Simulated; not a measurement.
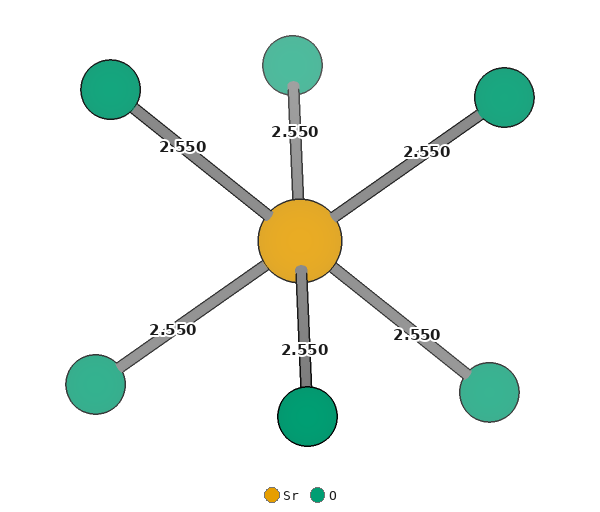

The surroundings of site Sr1 (at 0.667, 0.333, 0.833) in SrHgO2 in space group R-3m, with bond lengths in Å.

The cell is taken from the end point of a relaxation with DFT PBE, scalar-relativistic, plane waves, PAW.

```xyz
12
Lattice="3.8936 0.0000 0.0000 -1.9468 3.3720 0.0000 0.0000 0.0000 19.1141" Properties=species:S:1:pos:R:3 pbc="T T T"
Sr    1.9468    1.1240   15.9284
Hg    0.0000    0.0000    0.0000
O     0.0000    2.2480   14.7238
O     0.0000    0.0000   17.1331
Sr    0.0000    2.2480    3.1857
Hg    1.9468    1.1240    6.3714
O     0.0000    0.0000    1.9810
O     1.9468    1.1240    4.3903
Sr    0.0000    0.0000    9.5571
Hg    0.0000    2.2480   12.7427
O     1.9468    1.1240    8.3524
O     0.0000    2.2480   10.7617
```

Bond valence s = exp((R0 − d)/b), R0 fitted to published crystal structures with b = 0.37 Å; R0 in Å: Sr2+–O 2.105.

**Calculate the bond-valence sum of Sr1 from the bonds drawn.**

6 × 0.300 = 1.80 v.u., against a formal valence of 2: underbonded (bonds long for this ion) by 0.20.

Further R0 (Å): Hg2+–O 1.939.

**And over the whole structure?**

```
site              x, y, z  formal valence  bond-valence sum  difference
 Sr1  0.667, 0.333, 0.833              +2              1.81       -0.19
 Hg1  0.000, 0.000, 0.000              +2              1.80       -0.20
  O1  0.333, 0.667, 0.770              −2              1.81       -0.19
```

These sums include all anions within 5 Å. The global instability index (root mean square of the differences over all atoms) is 0.19 v.u.: moderate strain, common in real structures. Cells relaxed with PBE tend to have slightly long bonds, which would lower such sums; a cell held at other lengths needn't follow.

Run time: the PBE cell relaxation behind this (4 atoms in its input) took 48 s of wall time on one thread (processor not recorded). Command: `dft run input.yaml --threads 1 --pin off --max-ram 3072MiB --backend cpu --events-out ev --progress --plain --runs-dir out`. The program was a development build.
